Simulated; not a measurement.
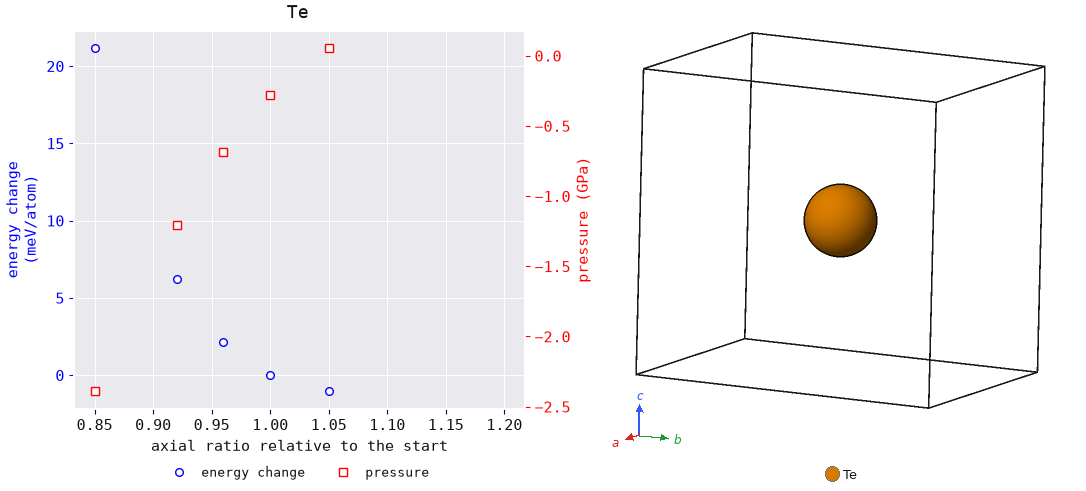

The picture above shows the energy change and pressure against relative axial ratio for Te, space group R-3m (No. 166). The cell is drawn beside the plot.

The given structure:
```
CELL_PARAMETERS angstrom
2.30590 1.33131 1.69095
-2.30590 1.33131 1.69095
0.00000 -2.66263 1.69095
ATOMIC_POSITIONS crystal
Te 0.50000 0.50000 0.50000
```

Calculation: deformation of a crystal at fixed volume, lengths along the axis scaled against those across it, fractional coordinates fixed, by plane-wave density functional theory with PAW datasets, free energies less that of the undisturbed cell, pressure positive in compression; scalar-relativistic. Level: PBEsol, no spin polarisation.

- wave cutoff: 420 eV
- k mesh: 18×18×18
- occupations: Gaussian
- smearing width: 0.15 eV
- k shift: (0, 0, 0) (mesh steps)
- start: as given
- path: axial
- axis direction: (0, 0, 1) (Cartesian unit vector)

The points at relative axial ratio 1.10 and 1.20 are left out of the plot. What values does the calculation give there?

```tsv
axial ratio relative to the start	energy change (meV/atom)	pressure (GPa)
1.10	-1.33	0.195
1.20	-0.44	-0.042
```

Limits of the calculation: reference crystal is not relaxed; the atomic fractions, and in a volume scan the shape, are frozen while scaling, which makes layered, chain and framework solids too stiff.

Time and hardware: 7 of the runs behind this (PBEsol single point) took 7 to 7.3 s of wall time each (median 7 s), on one thread (processor not recorded). The program was a development build.
